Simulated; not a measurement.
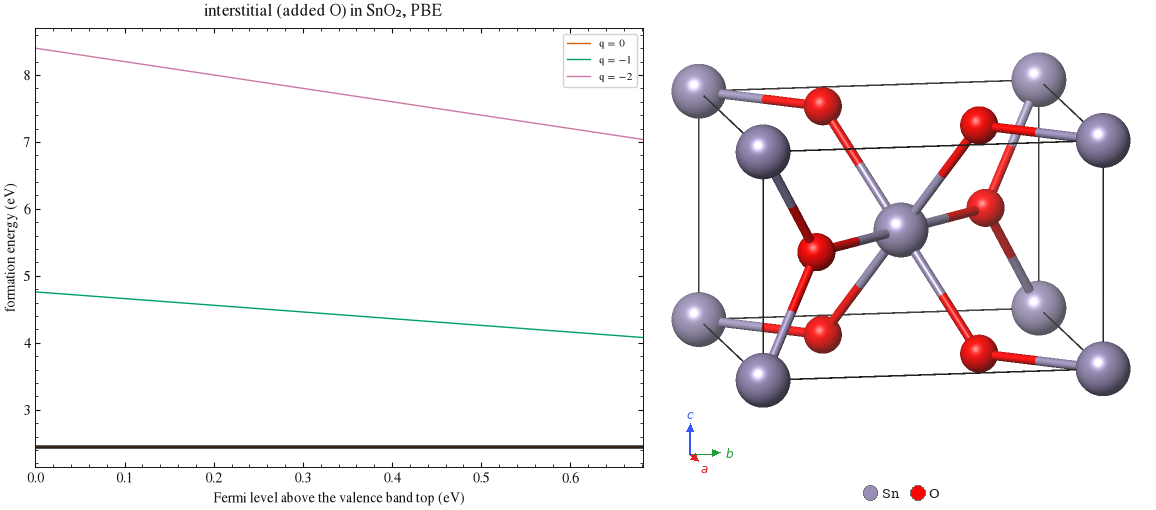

Method: charge states of a point defect in a periodic supercell, each relaxed, energies over the elements' standard states with the Fermi level at the host's valence band top, point-charge and potential alignment terms added, no band filling term, levels over that top; plane waves with PAW datasets; energies extrapolated to zero smearing. Level: PBE, allowed.

- host atoms in supercell: 24
- wave cutoff: 420 eV
- k mesh: 3×3×3
- occupations: Gaussian
- smearing width: 0.01 eV
- k shift: (0, 0, 0) (mesh steps)
- start displacement: 0.06 Å
- defect kind: interstitial
- added element: O
- defect place: (0, 0.5, 0.25) (fraction of the host cell vector)
- host gap: 0.681 eV
- static dielectric xx yy zz: (14.02, 14.02, 10.89)

The given structure:
```yaml
crystal:
  lattice:
    - [4.82720, 0.00000, 0.00000]
    - [0.00000, 4.82720, 0.00000]
    - [0.00000, 0.00000, 3.23820]
  atoms:
    - { symbol: Sn, position: [0.50000, 0.50000, 0.50000] }
    - { symbol: Sn, position: [0.00000, 0.00000, 0.00000] }
    - { symbol: O, position: [0.19340, 0.80660, 0.50000] }
    - { symbol: O, position: [0.80660, 0.19340, 0.50000] }
    - { symbol: O, position: [0.30660, 0.30660, 0.00000] }
    - { symbol: O, position: [0.69340, 0.69340, 0.00000] }
```

Caption: Formation energy of each charge state against the Fermi level for interstitial (added O) in SnO₂. The thick line follows the lowest charge state; the axis spans the host's computed gap. The cell is drawn beside the plot.

Of the charges run, 0 is the lowest at every Fermi level in the gap, so no transition level between them lies inside it. Of the charges run, the lowest is 0 at the valence band top, 0 at mid-gap and 0 at the conduction band bottom, 0.68 eV higher. With the Fermi level at mid-gap the formation energy is 2.4 eV against the elements' standard states.

Keep in mind: a crossing between the sampled k points may be missed; charged cell in a neutralising background; coarse k mesh; narrow smearing for a metal; odd k mesh can miss points on the zone edge; potential alignment in doubt; random start near the defect, other minima possible; small supercell; starting moments lost.

Wall-clock times: PBE single point (24 atoms), 4.1 s on 4 threads of Intel Xeon Platinum 8488C (Sapphire Rapids); PBE relaxation (3 runs, 25 atoms), 46 s to 1.7 min each on 4 threads of AMD EPYC 9R45 (Zen 5). Launch command: `dft run input.yaml --threads 4 --pin off --max-ram 10240MiB --backend cpu --events-out ev --progress --plain --runs-dir out`. This isn't a like-for-like benchmark. The machines were shared, and the program was a development build.
